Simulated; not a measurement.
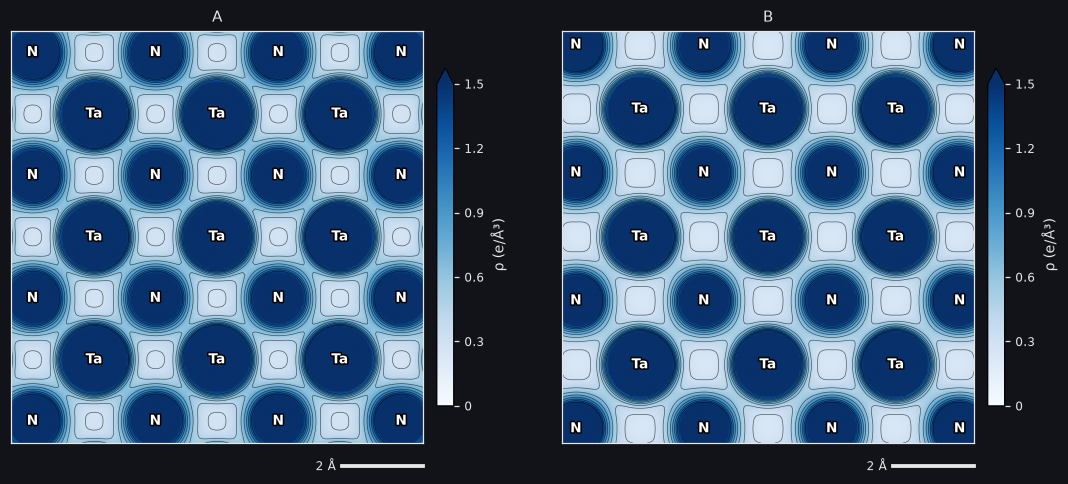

TaN. The valence pseudo-density of two cells that differ in size, on the (110) plane of each (indices in the axes of the calculation cell), at one length scale and on one colour scale: B has 11.0 Å³ an atom and A 9.7.

All numbers below come from an electronic-structure code, DFT, PBEsol, PAW with the program's default frozen-core files, scalar-relativistic.

The density is the valence pseudo-density of a PAW calculation; it isn't the true density close to the nuclei.

> What does the compression do to the bonding and the properties?

From the larger cell to the smaller, the shortest Ta–N contact goes from 2.22 to 2.13 Å, and the density at its midpoint from 0.52 to 0.63 e/Å³; the pressure goes from −15 to 31 GPa.

Of two timed runs behind this (inputs of 2 atoms), the shorter needed 2.5 s of wall time and the longer 2.8 s, on one thread of Arm Neoverse V2. The hosts were shared, so the times are rough. The program was a development build.
